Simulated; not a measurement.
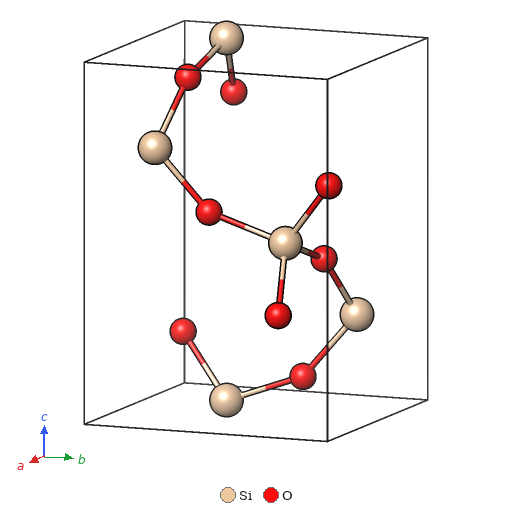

System: substitution (removed Si, added Hf) in SiO₂. The picture shows the cell.

Starting cell:
```
CELL_PARAMETERS angstrom
5.08330 0.00000 0.00000
0.00000 5.08330 0.00000
0.00000 0.00000 7.09890
ATOMIC_POSITIONS crystal
Si 0.70610 0.70610 0.50000
Si 0.79390 0.20610 0.75000
Si 0.20610 0.79390 0.25000
Si 0.29390 0.29390 0.00000
O 0.90640 0.75890 0.32570
O 0.09360 0.24110 0.82570
O 0.75890 0.90640 0.67430
O 0.25890 0.59360 0.07570
O 0.24110 0.09360 0.17430
O 0.40640 0.74110 0.42430
O 0.59360 0.25890 0.92430
O 0.74110 0.40640 0.57570
```

Method: charge states of a point defect in a periodic supercell, each relaxed, energies over the elements' standard states with the Fermi level at the host's valence band top, point-charge and potential alignment terms added, no band filling term, levels over that top; plane waves with PAW datasets; energies extrapolated to zero smearing. Level: PBE, allowed.

host atoms in supercell 48; wave cutoff 420 eV; k mesh 2×2×2; occupations Gaussian; smearing width 0.01 eV; k shift (0.5, 0.5, 0.5) (mesh steps); start displacement 0 Å; defect kind substitution; removed element Si; added element Hf; defect place (0.7061, 0.7061, 0.5) (fraction of the host cell vector); host gap 5.512 eV; static dielectric xx yy zz (4.11, 4.11, 3.92).

Predict the formation energy of each charge state against the Fermi level.

Of the charges run, 0 is the lowest at every Fermi level in the gap, so no transition level between them lies inside it. Of the charges run, the lowest is 0 at the valence band top, 0 at mid-gap and 0 at the conduction band bottom, 5.51 eV higher. With the Fermi level at mid-gap the formation energy is −0.8 eV against the elements' standard states.

```tsv
charge	formation energy with the Fermi level at the valence band top (eV)
+1	-0.46
0	-0.84
-1	5.40
```

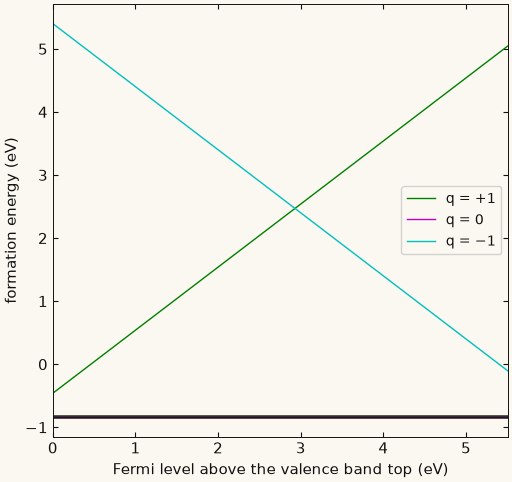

The thick line follows the lowest charge state; the axis spans the host's computed gap.

Limits of the calculation: a crossing between the sampled k points may be missed; atoms far too close; the gap is small or closes, and spin-orbit coupling could change it; charged cell in a neutralising background; coarse k mesh; narrow smearing for a metal; potential alignment in doubt; small supercell; starting moments lost; symmetry that the supercell leaves at the site kept.

Wall times with 48 atoms in the input: PBE single point, 13 s on 4 threads of Arm Neoverse V2; PBE relaxation (3 runs), 2.1 to 4.3 min each on 4 threads of Intel Xeon Platinum 8488C (Sapphire Rapids). Launch command: `dft run input.yaml --threads 4 --pin off --max-ram 10240MiB --backend cpu --events-out ev --progress --plain --runs-dir out`. This isn't a like-for-like benchmark. The machines were shared, and the program was a development build.
